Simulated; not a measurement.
This input was run:

```
crystal:
  lattice:
    - [7.1112548456, 0.0, 0.0]
    - [0.0, 7.1112548456, 0.0]
    - [0.0, 0.0, 7.1112548456]
  atoms:
    - { symbol: Bi, position: [0.0619788406, 0.5829817461, 0.7560107424] }
    - { symbol: Bi, position: [0.7738693097, 0.8040093857, 0.3263080396] }
    - { symbol: Bi, position: [0.8852953063, 0.0744355934, 0.8322881886] }
    - { symbol: Bi, position: [0.34344772, 0.1217451675, 0.7731238691] }
    - { symbol: Gd, position: [0.2440833702, 0.8321190826, 0.1342061288], spin: 7.37 }
    - { symbol: Gd, position: [0.5978699857, 0.6053417951, 0.8667141652], spin: 7.47 }
    - { symbol: I, position: [0.0749753174, 0.468199576, 0.30420708] }
    - { symbol: I, position: [0.498167253, 0.1596210784, 0.3256321794] }
    - { symbol: O, position: [0.092120428, 1.0758681375, 0.610532069] }
    - { symbol: O, position: [0.3401374344, 0.4242521751, 0.8120231835] }
    - { symbol: O, position: [0.1386589316, 0.1032206051, 0.0112489175] }
    - { symbol: O, position: [0.7528882824, 0.7435626612, 0.6211684221] }
    - { symbol: O, position: [0.8373629908, 0.387975272, 0.8432957685] }
    - { symbol: O, position: [0.9130587571, 0.7678941074, -0.0320481404] }
    - { symbol: O, position: [0.331505652, 0.7894123757, 0.8501126744] }
    - { symbol: O, position: [0.5384719103, 0.7056371762, 0.1694970024] }
basis:
  ecutwfc: 420
kpoints:
  mp_grid: { grid: [2, 2, 2] }
hamiltonian:
  xc: pbe
scf:
  occupations: { method: gaussian, width: 0.05 }
  lower_state_search: "off"
  n_extra_bands: 112
output:
  forces: true
  stress: true
  eigenvalues: true
  populations: true
  hubbard: { sites: [{ species: Gd, l: f }] }
  dos: { projected: true, de: 0.05 }
  bader: true
  write_density: true
  write_potential: true
  elf: true
  volumetric_format: npy
magnetization:
  spin_polarized: true
checkpoint:
  read: start.run
  write: ck
  compress: false
  write_wavefunctions: false
  write_every: 100000
```

Run as:
```bash
dft run input.yaml --threads 8 --pin off --max-ram 14336MiB --backend cpu --events-out ev --progress --plain --runs-dir out
```

How will the Gd f shell be filled?

Counting eigenvalues over 0.6 as filled, Gd has 7 filled f states (f⁷), 7 up and 0 down; the eigenvalues sum to 7.1. The small eigenvalues come from mixing with neighbours' orbitals.

The run may have settled in a state above the lowest, so this need not be the ground state. The atoms aren't at rest in this cell (largest force 0.9 eV/Å), so the relaxed material can differ. Spin-orbit coupling is left out, which matters for Bi and Gd. Open shells can settle in several states, and this one need not be the lowest.

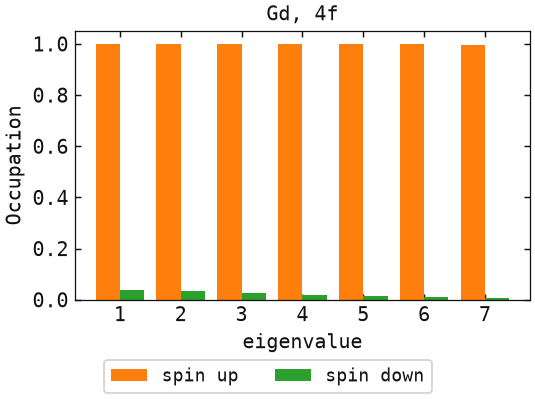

Eigenvalues of the local occupation matrix of the f shell (Löwdin-orthogonalised atomic projectors).

The PBE single point behind this (16 atoms in its input) needed 42 s of wall time on 8 threads of Arm Neoverse V1, with a peak memory of 2.6 GiB. The host was shared, and the program was a development build.
